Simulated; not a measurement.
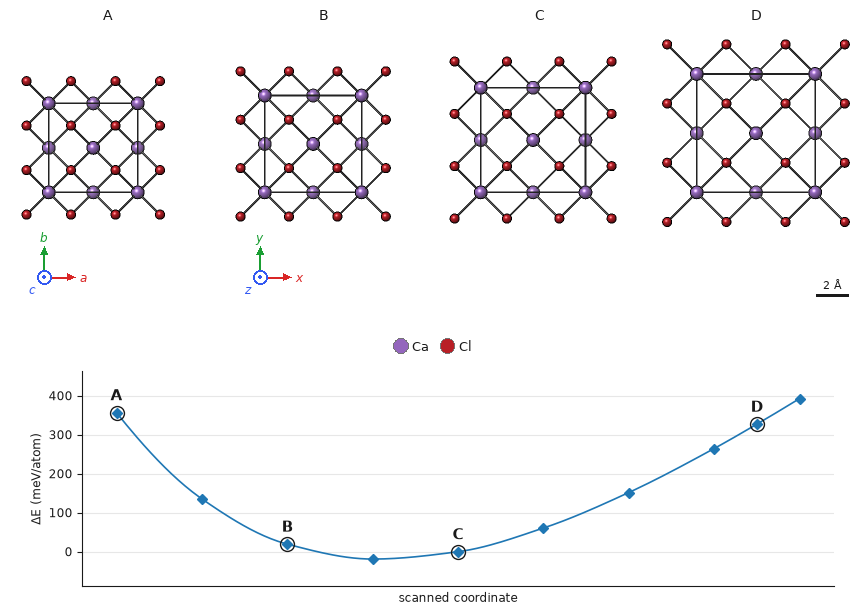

A scan of crystalline CaCl2 (Fm-3m) along one coordinate. x, y and z are the Cartesian axes of the input. Style: ball-and-stick. Shown: the conventional cell (4 times the calculation's cell), along the c axis. Lengths and directions refer to the drawn axes.

Theory: DFT LDA, scalar-relativistic, plane waves, PAW. (plane-wave cutoff 420 eV; k-point mesh 6 × 6 × 6; occupations gaussian; smearing width 0.05 eV; no spin polarisation). Energies (free energies at the smearing named) are counted from the cell as listed in its source, which wasn't relaxed.

What is being scanned?

Answer. The cell is strained equally along x and y, with the atoms kept at their fractional coordinates. In the frames the strain is −0.15 (A), −0.075 (B), 0.00 (C), 0.1312 (D). The lowest computed point lies at the strain −0.0375 (−19 meV/atom). The end points stand at 356 meV/atom (−0.15) and 393 meV/atom (0.15). The unrelaxed reference is under a pressure of −3.6 GPa, which tilts the curve. The distortion takes the space group from Fm-3m to I4/mmm. At the strain −0.15 the cell of the drawing goes a 6.710 → 5.703 Å, b 6.710 → 5.703 Å.

Timing: 10 of the runs behind this (LDA single point; inputs of 3 atoms) needed 0.54 to 0.97 s of wall time each (median 0.81 s), on one thread (processor not recorded). The program was a development build.
